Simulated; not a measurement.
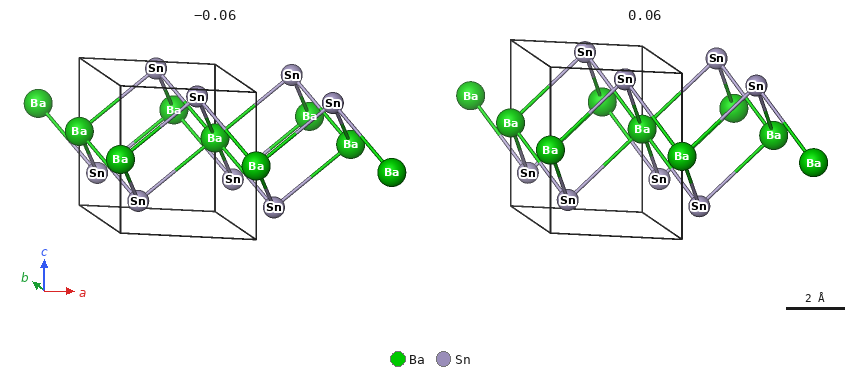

Solid BaSn2 (set up in P-3m1), under uniaxial strain along c (a, b and atoms relaxed), with energies (extrapolated to zero smearing) counted from the relaxed crystal, which is the row at zero. The picture shows the first and the last member. A ball-and-stick model of the cell of the calculation, repeated 2 × 2 × 1 with one cell outlined, seen slightly off an axis.

Computed with an electronic-structure code: DFT PBE, scalar-relativistic, plane waves, PAW. Set-up: plane-wave cutoff 420 eV; k-point mesh 9 × 9 × 6; occupations gaussian; smearing width 0.01 eV; no spin polarisation; force threshold 0.008 eV/Å.

```tsv
strain	energy (meV/atom)	a (Å)	c (Å)
−0.06	12.19	4.835	5.237
−0.04	?	?	?
−0.02	1.28	4.784	5.460
0.0	0.00	4.761	5.571
0.02	1.45	4.737	5.682
0.04	5.19	4.710	5.794
0.06	11.31	4.689	5.905
```

Fill in the missing row.

A parabola through three neighbouring rows (−0.06, −0.02, 0.0) gives, with Lagrange weights, (0.3333)(12.19) + (1.0000)(1.28) + (−0.3333)(0.00) = 5.34 meV/atom. The calculation gives 5.35 meV/atom (a = 4.809 Å, c = 5.348 Å). The estimate is 0.01 meV/atom too low. From the first member to the last: Ba–Sn 3.470 → 3.580 Å, Sn–Sn 3.006 → 2.969 Å.

The whole series:

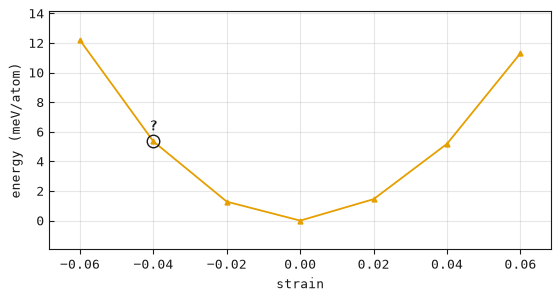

Wall-clock times with 3 atoms in the input, where recorded: PBE single point, 8.2 s; PBE cell relaxation (6 runs), 30 to 41 s each. They ran on one thread (processor not recorded). The times give a sense of scale, and aren't a controlled comparison. The program was a development build.
